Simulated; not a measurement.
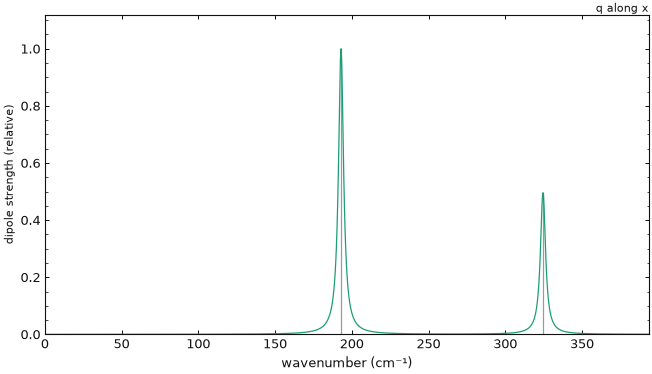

Calculation: optical phonons of an insulator on the approach to the zone centre along x, y and z with the field of polar modes, imaginary frequencies are negative; plane waves with PAW datasets. Level: PBEsol, no spin polarisation.

```json
{"setting": "wave cutoff", "value": "420 eV"}
{"setting": "k mesh", "value": "8×8×8"}
{"setting": "occupations", "value": "fixed"}
{"setting": "pressure", "value": "1 GPa"}
```

Structure:
```yaml
crystal:
  lattice:
    - [0.00000, 2.62863, 2.62863]
    - [2.62863, 0.00000, 2.62863]
    - [2.62863, 2.62863, 0.00000]
  atoms:
    - { symbol: K, position: [0.00000, 0.00000, 0.00000] }
    - { symbol: F, position: [0.50000, 0.50000, 0.50000] }
```

**Figure.** Polar optical modes, transverse and longitudinal, approaching the zone centre along x for KF, space group Fm-3m (No. 225). Lines are broadened by Lorentzians of 4 cm⁻¹ full width; the spectrum is scaled to its strongest line.

The transverse (TO, twofold) lines lie at 193.0 and the longitudinal (LO) ones at 324.6 cm⁻¹, the same along x, y and z by the cubic symmetry.

Time and hardware: the PBEsol phonon run behind this took 23 s (wall time) on one thread of Arm Neoverse N1, with a peak memory of 0.42 GiB. Command: `dft run input.yaml --threads 1 --pin off --max-ram 1228MiB --backend cpu --events-out ev --progress --plain --runs-dir out`. The host was shared, and the program was a development build.
